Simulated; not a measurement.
## Single-point calculation, with input and output: Sn₁₆H₂O (part 2 of 2)

Sn₁₆H₂O (slab, 19 atoms in the cell); DFT PBE, scalar-relativistic, plane waves, PAW, no spin polarisation; cutoff 420 eV, 3×3×1 k-mesh, Gaussian smearing of 0.1 eV. The structure derives from an entry of the Crystallography Open Database. It belongs to a series of runs on one base structure; here: the whole at its places in the relaxed adsorbed structure.

Geometry of the input (Å; fractional positions):
```
9.4134  0.0000  0.0000
-4.7067  8.1523  0.0000
0.0000  0.0000  22.8038
Sn 0.6667  0.3333  0.3508
Sn 0.6667  0.8333  0.3508
Sn 0.1667  0.3333  0.3508
Sn 0.1667  0.8333  0.3508
Sn 0.5000  0.5000  0.3930
Sn 0.5000  0.0000  0.3930
Sn -0.0000  0.5000  0.3930
Sn 0.0000  0.0000  0.3930
Sn 0.2029  0.4155  0.4857
Sn 0.2056  -0.0844  0.4856
Sn 0.7084  0.4165  0.4855
Sn 0.7072  -0.0818  0.4856
Sn 1.0400  0.5872  0.5405
Sn 1.0412  0.0850  0.5388
Sn 0.5391  0.5855  0.5361
Sn 0.5402  0.0857  0.5384
O  0.8523  0.6579  0.6564
H  0.8158  0.5688  0.6844
H  0.7522  0.6345  0.6355
```

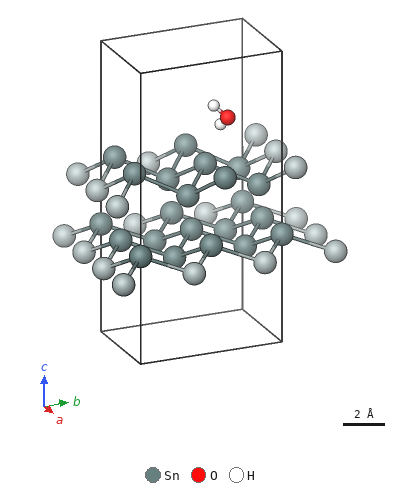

The structure (ball-and-stick view of the cell of the calculation, with the vacuum cut short, seen slightly off an axis; neighbours outside the cell are drawn fainter).

## Output, continued
```
  k-point 0: bands = ["-21.9733", "-21.9654", "-21.9643", "-21.9610", "-21.9422", "-21.9346", "-21.9335", "-21.9146", "-21.9064", "-21.9027", "-21.9014", "-21.9012", "-21.8825", "-21.8814", "-21.8614", "-21.8605", "-21.8582", "-21.8557", "-21.8399", "-21.8363", "-21.7908", "-21.7889", "-21.7874", "-21.7848", "-21.7825", "-21.7560", "-21.7545", "-21.7392", "-21.7368", "-21.7279", "-21.7259", "-21.7230", "-21.7008", "-21.6944", "-21.6919", "-21.6914", "-21.6865", "-21.6593", "-21.6562", "-21.6457", "-21.6387", "-21.6356", "-21.6307", "-21.6219", "-21.6187", "-21.6163", "-21.6129", "-21.6091", "-21.6072", "-21.6050", "-21.6013", "-21.5990", "-21.5922", "-21.5897", "-21.5884", "-21.5852", "-21.5821", "-21.5794", "-21.5791", "-21.5718", "-21.5675", "-21.5592", "-21.5560", "-21.5522", "-21.5497", "-21.5469", "-21.5454", "-21.5429", "-21.5397", "-21.5393", "-21.5374", "-21.5324", "-21.5252", "-21.5221", "-21.5198", "-21.5081", "-21.4966", "-21.4851", "-21.4739", "-21.4658", "-21.4616", "-10.5774", "-9.3780", "-9.2137", "-8.9573", "-8.9415", "-8.8631", "-7.7023", "-7.6623", "-7.6366", "-7.4325", "-7.4258", "-6.7665", "-6.2523", "-5.9629", "-5.9116", "-5.7027", "-4.8971", "-3.6760", "-3.2306", "-2.9813", "-2.9547", "-2.7943", "-2.3737", "-2.3142", "-2.3090", "-1.7422", "-1.7406", "-1.7088", "-1.5612", "-1.1355", "-1.1262", "-1.1100", "-1.0956", "-0.9937", "-0.8351", "-0.2996", "-0.2859", "-0.1769", "0.0290", "0.1686", "1.0700", "1.0860", "1.1151", "1.2176", "1.2671", "1.3700", "1.7426", "1.8857", "2.2834", "2.3050", "2.3192", "2.4084", "2.5120", "3.0477", "3.1449", "3.3471", "3.5780", "3.6977", "3.7088"]
  k-point 1: bands = ["-21.9742", "-21.9730", "-21.9715", "-21.9657", "-21.9427", "-21.9338", "-21.9335", "-21.9321", "-21.9015", "-21.9009", "-21.8954", "-21.8922", "-21.8853", "-21.8832", "-21.8519", "-21.8484", "-21.8468", "-21.8455", "-21.8397", "-21.8363", "-21.7917", "-21.7915", "-21.7890", "-21.7862", "-21.7757", "-21.7583", "-21.7574", "-21.7556", "-21.7357", "-21.7302", "-21.7274", "-21.7255", "-21.6888", "-21.6791", "-21.6779", "-21.6772", "-21.6752", "-21.6626", "-21.6598", "-21.6567", "-21.6389", "-21.6380", "-21.6340", "-21.6308", "-21.6283", "-21.6263", "-21.6160", "-21.6128", "-21.6105", "-21.6070", "-21.6059", "-21.6010", "-21.5981", "-21.5950", "-21.5914", "-21.5881", "-21.5852", "-21.5812", "-21.5733", "-21.5689", "-21.5644", "-21.5625", "-21.5601", "-21.5562", "-21.5493", "-21.5484", "-21.5467", "-21.5428", "-21.5418", "-21.5404", "-21.5376", "-21.5331", "-21.5316", "-21.5126", "-21.5115", "-21.4949", "-21.4909", "-21.4858", "-21.4768", "-21.4609", "-21.4575", "-10.3565", "-9.7484", "-9.3719", "-9.0182", "-9.0082", "-8.6419", "-8.0243", "-7.5584", "-7.5350", "-7.4353", "-7.4292", "-6.2505", "-5.8838", "-5.8249", "-5.6779", "-5.2713", "-5.0705", "-4.1879", "-3.6572", "-3.2729", "-3.2655", "-2.7106", "-2.6318", "-2.6090", "-2.5817", "-2.1637", "-2.1475", "-2.1073", "-2.0686", "-1.2389", "-1.0720", "-0.9640", "-0.9573", "-0.8844", "-0.5207", "-0.3423", "-0.0124", "0.4525", "0.4745", "1.0699", "1.0808", "1.3074", "1.3645", "1.3843", "1.7102", "1.7929", "1.8375", "2.0522", "2.6073", "2.7276", "2.8517", "2.9267", "2.9419", "3.1638", "3.1812", "3.2589", "3.4149", "3.4394", "3.8689"]
  k-point 2: bands = ["-21.9808", "-21.9782", "-21.9658", "-21.9641", "-21.9446", "-21.9434", "-21.9255", "-21.9203", "-21.9026", "-21.8996", "-21.8981", "-21.8936", "-21.8708", "-21.8666", "-21.8608", "-21.8585", "-21.8555", "-21.8445", "-21.8429", "-21.8350", "-21.7959", "-21.7934", "-21.7899", "-21.7878", "-21.7792", "-21.7681", "-21.7523", "-21.7439", "-21.7336", "-21.7276", "-21.7239", "-21.7195", "-21.6954", "-21.6864", "-21.6812", "-21.6792", "-21.6781", "-21.6638", "-21.6616", "-21.6584", "-21.6434", "-21.6390", "-21.6341", "-21.6250", "-21.6214", "-21.6201", "-21.6181", "-21.6142", "-21.6080", "-21.6045", "-21.6038", "-21.6009", "-21.5981", "-21.5931", "-21.5905", "-21.5885", "-21.5821", "-21.5809", "-21.5768", "-21.5753", "-21.5684", "-21.5654", "-21.5611", "-21.5555", "-21.5531", "-21.5467", "-21.5445", "-21.5395", "-21.5374", "-21.5339", "-21.5286", "-21.5280", "-21.5243", "-21.5162", "-21.5152", "-21.5137", "-21.5001", "-21.4744", "-21.4711", "-21.4659", "-21.4605", "-10.3415", "-9.6649", "-9.3723", "-9.2036", "-9.0853", "-8.6434", "-8.0226", "-7.5714", "-7.4873", "-7.3567", "-6.9511", "-6.5301", "-5.9862", "-5.8684", "-5.7139", "-5.1977", "-4.9319", "-4.5492", "-3.6759", "-3.5033", "-3.3824", "-3.0236", "-2.6414", "-2.4114", "-2.2352", "-2.1080", "-1.8371", "-1.8209", "-1.6885", "-1.3854", "-1.2868", "-1.1708", "-1.0323", "-0.8923", "-0.8222", "0.0043", "0.2178", "0.3045", "0.4000", "0.8009", "1.2425", "1.2847", "1.6982", "1.7453", "1.7908", "1.9125", "2.0005", "2.2623", "2.3217", "2.3763", "2.5200", "2.7748", "2.8212", "2.9015", "2.9234", "3.2613", "3.5479", "3.5971", "3.7636"]
  k-point 4: bands = ["-21.9808", "-21.9782", "-21.9662", "-21.9637", "-21.9452", "-21.9431", "-21.9253", "-21.9201", "-21.9019", "-21.9000", "-21.8985", "-21.8935", "-21.8718", "-21.8664", "-21.8603", "-21.8589", "-21.8558", "-21.8445", "-21.8418", "-21.8350", "-21.7960", "-21.7938", "-21.7896", "-21.7864", "-21.7796", "-21.7674", "-21.7535", "-21.7448", "-21.7333", "-21.7283", "-21.7230", "-21.7194", "-21.6944", "-21.6858", "-21.6811", "-21.6799", "-21.6789", "-21.6643", "-21.6618", "-21.6597", "-21.6436", "-21.6375", "-21.6350", "-21.6256", "-21.6225", "-21.6209", "-21.6159", "-21.6137", "-21.6065", "-21.6061", "-21.6032", "-21.6013", "-21.5973", "-21.5946", "-21.5904", "-21.5890", "-21.5838", "-21.5808", "-21.5778", "-21.5725", "-21.5670", "-21.5655", "-21.5611", "-21.5554", "-21.5524", "-21.5484", "-21.5447", "-21.5419", "-21.5372", "-21.5311", "-21.5277", "-21.5262", "-21.5239", "-21.5169", "-21.5154", "-21.5128", "-21.5007", "-21.4755", "-21.4712", "-21.4655", "-21.4611", "-10.3409", "-9.6609", "-9.3733", "-9.2059", "-9.0935", "-8.6438", "-8.0262", "-7.5720", "-7.4857", "-7.3270", "-6.9357", "-6.5480", "-5.9978", "-5.8957", "-5.7142", "-5.1765", "-4.9579", "-4.5236", "-3.6744", "-3.5060", "-3.3907", "-3.0074", "-2.6493", "-2.4206", "-2.2423", "-2.1064", "-1.8396", "-1.8181", "-1.6877", "-1.3758", "-1.2793", "-1.1518", "-1.0218", "-0.8712", "-0.8169", "-0.0226", "0.2096", "0.2910", "0.3794", "0.7884", "1.2284", "1.2907", "1.7136", "1.7476", "1.7854", "1.9268", "2.0181", "2.2536", "2.3209", "2.3891", "2.5304", "2.7592", "2.7951", "2.8915", "2.9277", "3.2765", "3.5451", "3.6090", "3.7464"]
```

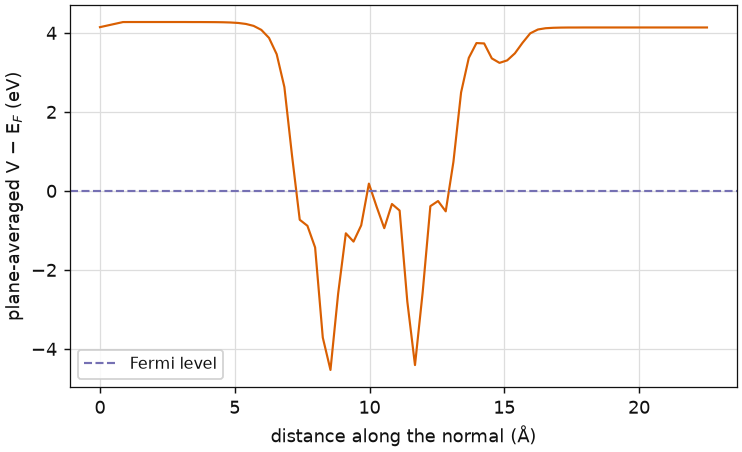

Plane average of the electrostatic potential energy of an electron across the cell, from the Fermi level. The vacuum level lies 4.14 eV above the Fermi level on the upper side and 4.28 eV on the lower.

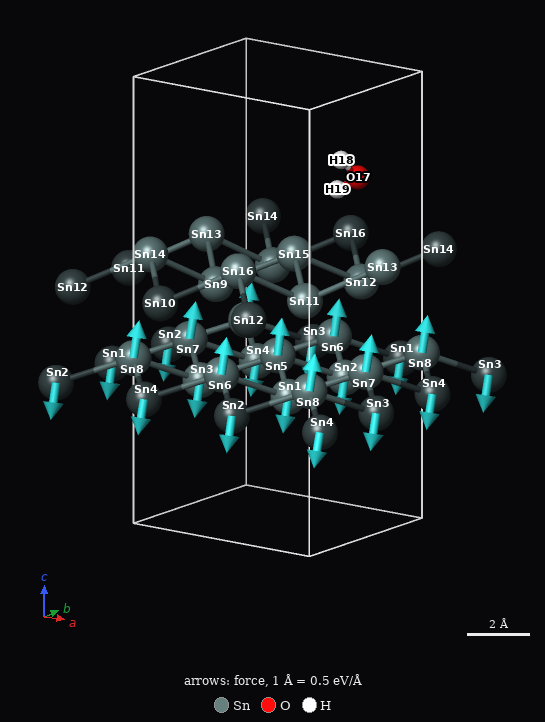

Forces on the atoms as teal arrows (ball-and-stick view of the cell of the calculation, with the vacuum cut short, seen slightly off an axis; neighbours outside the cell are drawn fainter; atoms are numbered from 1 in the order of the input); the smallest are left out. The largest act on Sn3, Sn5, Sn6, Sn7, Sn8 (0.62 eV/Å); Sn2 (0.61 eV/Å); Sn1 (0.60 eV/Å); Sn4 (0.59 eV/Å). The geometry is not a stationary point of this energy.

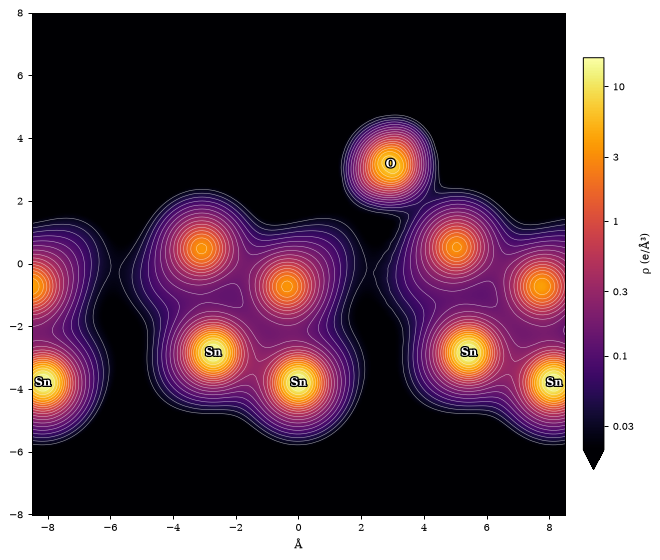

Valence charge density (pseudo) on the (110) plane of the calculation cell, a cut from vacuum to vacuum. The section cuts through Sn and O sites. Sn–Sn (2.88 Å): ρ at the midpoint is about 0.31 e/Å³. The density dies away to nearly zero in the vacuum. The plotted fields are those of the smooth pseudo-waves, so they aren't physical inside the PAW spheres.

Cost: the PBE single point behind this (19 atoms in its input) needed 51 s on 4 threads of Arm Neoverse V1, with a peak memory of 4.2 GiB. Command: `dft run input.yaml --threads 4 --pin off --max-ram 10240MiB --backend cpu --events-out ev --progress --plain --runs-dir out`. The host was shared with other jobs. The program was a development build.
